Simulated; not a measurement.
## Band-structure calculation, with input and output: SiO2

SiO2 (P4₂/mnm, 6 atoms in the cell), computed with DFT, PBE, all-electron LAPW, scalar-relativistic, no spin polarisation.

The structure derives from an entry of the Crystallography Open Database. It belongs to a series of runs on one base structure; here: zz strain of +1 %. Figures and captions count atoms from 1; the log counts them from 0 in places.

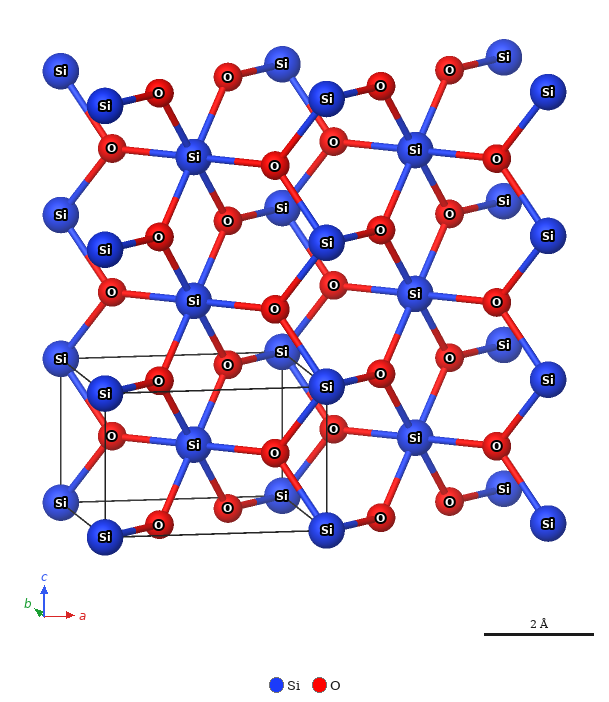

*The structure (ball-and-stick view of the cell of the calculation, repeated 2 × 1 × 3, seen slightly off an axis).*

Near neighbours in the crystal (not all of them lie inside the picture): Si has 6 O at 1.77 to 1.81 Å; O has 3 Si at 1.77 to 1.81 Å.

## Input file
```yaml
crystal:
  lattice:
    - [4.1801, 0.0, 0.0]
    - [0.0, 4.1801, 0.0]
    - [0.0, 0.0, 2.694478]
  atoms:
    - { symbol: Si, position: [0.0, 0.0, 0.0] }
    - { symbol: Si, position: [0.5, 0.5, 0.5] }
    - { symbol: O, position: [0.3067, 0.3067, 0.0] }
    - { symbol: O, position: [0.1933, 0.8067, 0.5] }
    - { symbol: O, position: [0.6933, 0.6933, 0.0] }
    - { symbol: O, position: [0.8067, 0.1933, 0.5] }
kpoints:
  mp_grid: { grid: [6, 6, 9] }
  band_path:
    path:
      - [0.0, 0.0, 0.0]
      - [0.0, 0.5, 0.0]
      - [0.5, 0.5, 0.0]
      - [0.0, 0.0, 0.0]
      - [0.0, 0.0, 0.5]
      - [0.0, 0.5, 0.5]
      - [0.5, 0.5, 0.5]
      - [0.0, 0.0, 0.5]
      - [0.0, 0.5, 0.0]
    npoints: 5
scf:
  occupations: { method: fermi_dirac, width: 0.03 }
hamiltonian:
  xc: pbe
  pseudopotentials: { kind: all_electron, lapw: { basis_error: 0.001 } }
output:
  forces: true
  stress: true
  eigenvalues: true
```

Hardware: 2 threads of Intel Xeon (Sapphire Rapids), 64 GiB of memory available, shared host.

Launched with:
```bash
dft run input.yaml --threads 2 --pin off --max-ram 6144MiB --backend cpu --events-out ev --progress --plain --runs-dir out
```

## Output
```
LAPW: plane waves up to 10.913 Å⁻¹, error target 1.0e-3 eV per atom; small_component_spin mean_spin; O in spheres of 0.861 Å, 8 of its electrons in bands, Dirac shells []; Si in spheres of 0.905 Å, 12 of its electrons in bands, Dirac shells [] (how accurate: hamiltonian.pseudopotentials.lapw.basis_error, Limitations)
Engine: dft, x86_64-unknown-linux-gnu
Pseudopotentials: kind: all_electron
Pseudopotential: Si, LAPW, valence charge 12, lapw/all_electron/scalar/gaussian/Si, Koelling and Harmon's equation, gaussian nucleus
Pseudopotential: O, LAPW, valence charge 8, lapw/all_electron/scalar/gaussian/O, Koelling and Harmon's equation, gaussian nucleus
Functional definition: PBE
  parameter kappa = 0.804
  parameter beta = 0.06672455060314922
  exchange = pbe_x(kappa = kappa, mu = beta*pi^2/3)
  correlation = pbe_c(beta = beta)
Crystal: 6 atoms, lattice volume = 47.081 Å³
Basis set: ecut = 453.7454547502085 eV, 1049 PW (Γ), exchange–correlation at level 2
Bands: 34, of which v1, the nominal top of the filled ones, is band 28 counted from 1 (27 counted from 0)
Symmetry: 16 space group operations
Space group: P42/mnm (ITA 136), of the structure as read, at distance tolerance 3.6e-5 Å
k-points: 50 of 324
Non-local potential: Si, projectors of the file, none
Non-local potential: O, projectors of the file, none
Initial density: superposition of atomic densities (chi_scale 0.1, normalization cell, long waves kept (reshape's long-wave potential 0.00 eV rms))
Initial wavefunctions: plane waves of lowest kinetic energy (no species holds an atomic orbital)
Functional: x = pbe(κ = 0.804, μ = 0.2195149727645171), c = pbe(β = 0.06672455060314922)
iter 1 solved again at ethr=1.49e-2 eV; its pass at ethr=1.00e-1 eV (dr2=8.37e0 eV) is discarded
SCF iter   1: F=—  HF=-23988.275670 eV  |F-HF|=—  |Δ(HF+E_count)|=         —  Δρ=1.49e-1  dr2=8.36e0  ethr=1.49e-2  ⟨swp⟩=2.0  Hψ=11690  notcnv=0
preconditioner: auto → Resta (q_TF=auto, 2.808 Å⁻¹)  ε∞=3.4  [insulator: Δε(μ)=7.152 eV  Ē_g=19.881 eV  σ=0.030 eV  W_gap=1.00  n_scr=18 (ndim 8)  ℏωp=30.6 eV  f_vac=0.000  D(μ)=0.00/eV (n_scr^D=0)  ε∞_Penn≈3.4]
iter 2 solved again at ethr=7.27e-4 eV; its pass at ethr=1.49e-2 eV (dr2=4.07e-1 eV) is discarded
SCF iter   2: F=—  HF=-23983.646296 eV  |F-HF|=—  |Δ(HF+E_count)|=    4.63e0  Δρ=3.70e-2  dr2=4.07e-1  ethr=7.27e-4  ⟨swp⟩=2.3  Hψ=8877  notcnv=0  defer=2
SCF iter   3: F=—  HF=-23983.649793 eV  |F-HF|=—  |Δ(HF+E_count)|=         —  Δρ=2.80e-2  dr2=2.82e-1  ethr=7.27e-4  ⟨swp⟩=2.0  Hψ=5150  notcnv=0
the basis was enlarged: its passes take 602.7 KiB over the memory plan, 2 of 2 planned eigensolver slots
SCF iter   4: F=—  HF=-23983.673800 eV  |F-HF|=—  |Δ(HF+E_count)|=   2.40e-2  Δρ=1.06e-2  dr2=3.67e-2  ethr=5.04e-4  ⟨swp⟩=2.0  Hψ=5107  notcnv=0
SCF iter   5: F=—  HF=-23983.680438 eV  |F-HF|=—  |Δ(HF+E_count)|=   6.64e-3  Δρ=2.51e-3  dr2=2.22e-3  ethr=6.55e-5  ⟨swp⟩=2.5  Hψ=5189  notcnv=0  defer=1
SCF iter   6: F=—  HF=-23983.681074 eV  |F-HF|=—  |Δ(HF+E_count)|=   6.36e-4  Δρ=3.32e-4  dr2=4.37e-5  ethr=3.97e-6  ⟨swp⟩=2.0  Hψ=4870  notcnv=0
SCF iter   7: F=—  HF=-23983.681088 eV  |F-HF|=—  |Δ(HF+E_count)|=   1.41e-5  Δρ=2.16e-5  dr2=2.59e-7  ethr=7.81e-8  ⟨swp⟩=3.0  Hψ=4960  notcnv=0
SCF iter   8: F=-23983.681088 eV  HF=-23983.681088 eV  |F-HF|=1.13e-8  |Δ(HF+E_count)|=   5.64e-8  Δρ=7.07e-6  dr2=2.04e-8  ethr=4.62e-10  ⟨swp⟩=3.0  Hψ=5454  notcnv=0
SCF 1 converged in 8 iterations: F = -23983.681088 eV  dr2 = 2.04e-8
```

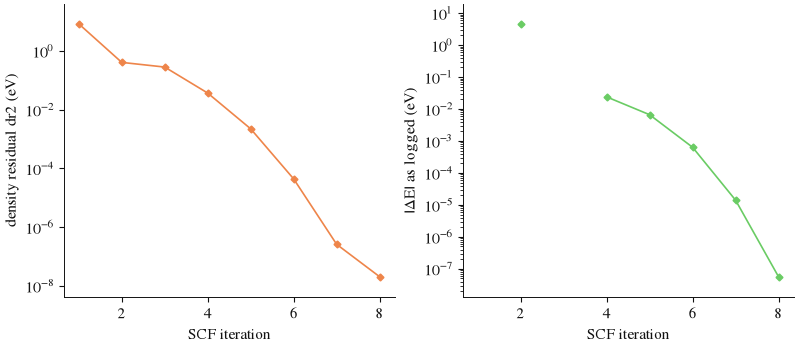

*Convergence of the self-consistent field: density residual dr2 and size of the energy change against the SCF iteration.*

The residual falls at every step.

```
NSCF: frozen V_eff on 41 k-points
SCF converged after 8 iterations
Free energy (F): -23983.681088 eV
Harris-Foulkes:  -23983.681088 eV  (|F-HF|=1.13e-8)
Internal energy: -23983.681088 eV  (E = F + TS)
E sigma→0 (E₀):  -23983.681088 eV
Fermi energy:    14.237839 eV
--- Per-component energies (eV) ---
  E_band       = -5285.442846
  E_kinetic    = 24018.794563
  E_xc         = -2079.547730
  E_electrostatic = -45922.927921  (all electrons and nuclei)
  E_smearing   = -0.000000  (= −TS)
  E_closure    = 0.000000  (closes the sum)
  E_atoms      = -23937.327779  (free atoms, spherical and without spin; not in F)
  Σ components = -23983.681088   (vs F -23983.681088, Δ=0.00e0)
  Basis errors (estimates in eV, not in F): energy 4.9e-4 per atom: plane waves 4.5e-4 (2.7e-4 summed), levels above the bands 1.3e-137, relativity 1.4e-7, radial functions 4.6e-5, core shells 5.1e-12; eigenvalues (radial functions only) 2.5e-6; not estimated: angular momenta, meshes, grids; target (lapw.basis_error) 1.0e-3; muffin-tin radii O 0.861 Å, Si 0.905 Å
--- Forces (eV/Å), atoms counted from 1 ---
  atom   1  Si     0.00000000    -0.00000000     0.00000000
  atom   2  Si     0.00000000     0.00000000     0.00000000
  atom   3  O     -0.15099260    -0.15099260     0.00000000
  atom   4  O      0.15099260    -0.15099260     0.00000000
  atom   5  O      0.15099260     0.15099260     0.00000000
  atom   6  O     -0.15099260     0.15099260     0.00000000
  max |Σ_I F_I| component: 0.00e0 eV/Å
--- Stress (GPa, compression-positive) ---
        8.557163       0.000000       0.000000
        0.000000       8.557163       0.000000
        0.000000       0.000000       3.901950
  P = ⅓ Tr σ = 7.0054 GPa (70.054 kbar)
--- Band table (eV; the first three rows and the last of 50) ---
  k-point 0: bands = ["-493.4295", "-493.4295", "-493.4295", "-493.4295", "-122.7250", "-122.7249", "-78.7995", "-78.7995", "-78.7933", "-78.7931", "-78.7908", "-78.7908", "-10.9128", "-7.3056", "-7.3056", "-7.0951", "0.7669", "5.2380", "5.2380", "5.3940", "6.0701", "6.4848", "8.3755", "8.3755", "8.9618", "10.6772", "10.6772", "11.5271", "16.9481", "18.0382", "19.8483", "19.8483", "22.7091", "23.0395"]
  k-point 1: bands = ["-493.4295", "-493.4295", "-493.4295", "-493.4295", "-122.7249", "-122.7248", "-78.7994", "-78.7994", "-78.7940", "-78.7938", "-78.7907", "-78.7907", "-10.7527", "-7.2262", "-7.2262", "-7.0816", "0.8219", "5.3725", "5.3725", "5.5697", "5.6431", "6.2467", "7.8368", "7.8368", "8.3900", "10.5570", "10.5570", "11.3772", "17.5591", "18.8958", "20.5570", "20.5570", "21.9242", "23.9261"]
  k-point 2: bands = ["-493.4295", "-493.4295", "-493.4295", "-493.4295", "-122.7247", "-122.7247", "-78.7993", "-78.7993", "-78.7959", "-78.7957", "-78.7906", "-78.7906", "-10.2886", "-7.1069", "-7.0147", "-7.0147", "0.9478", "4.9054", "5.3785", "5.7550", "5.7550", "6.0844", "6.6633", "6.6633", "7.3713", "10.1778", "10.1778", "10.9074", "18.6826", "20.7302", "21.5501", "22.1771", "22.1771", "24.9620"]
  k-point 49: bands = ["-493.4295", "-493.4295", "-493.4295", "-493.4295", "-122.7244", "-122.7244", "-78.7992", "-78.7992", "-78.7991", "-78.7991", "-78.7902", "-78.7902", "-7.9981", "-7.9981", "-6.8045", "-6.8045", "0.9295", "0.9295", "3.5421", "3.5421", "7.0367", "7.0367", "7.1081", "7.1081", "9.8125", "9.8125", "9.9887", "9.9887", "18.7590", "18.7590", "22.5270", "22.5270", "23.3292", "23.3292"]
```

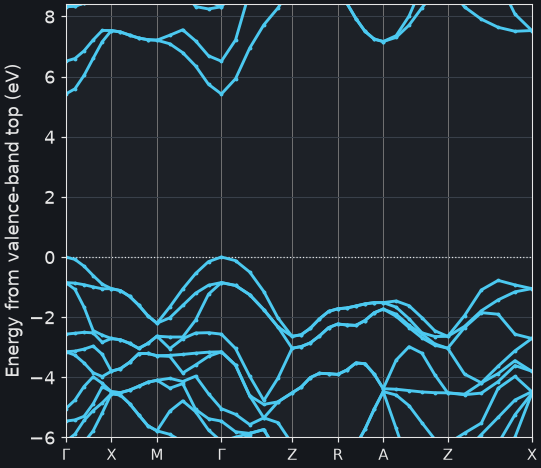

*Band structure along Γ–X–M–Γ–Z–R–A–Z–X, with energies from the valence-band top.*

There is a gap of 5.42 eV on this path, direct, at Γ.

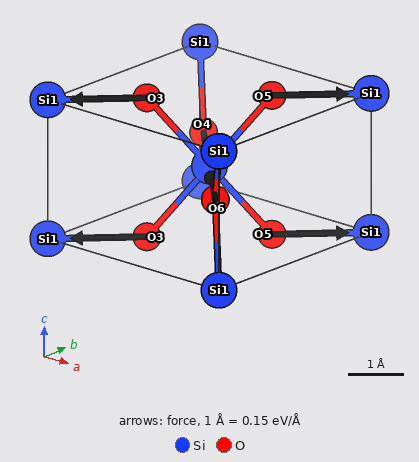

*Forces on the atoms as black arrows (ball-and-stick view of the cell of the calculation, seen at an oblique angle; atoms are numbered from 1 in the order of the input).*

The largest act on all 4 O atoms (0.21 eV/Å). The geometry is not a stationary point of this energy.

## Summary

| quantity | value |
| --- | --- |
| outcome | converged |
| space group (tolerance 0.01 Å) | P4₂/mnm (136) |
| electrons in bands | 56 |
| free energy | −23983.6811 eV |
| Fermi energy | 14.238 eV |
| gap on the k-point mesh | 5.42 eV |
| pressure | 7.01 GPa |
| largest force (length of the vector) | 0.214 eV/Å |
| wall time | 21 s (CPU time 41 s) |
| peak memory | 0.6 GiB |
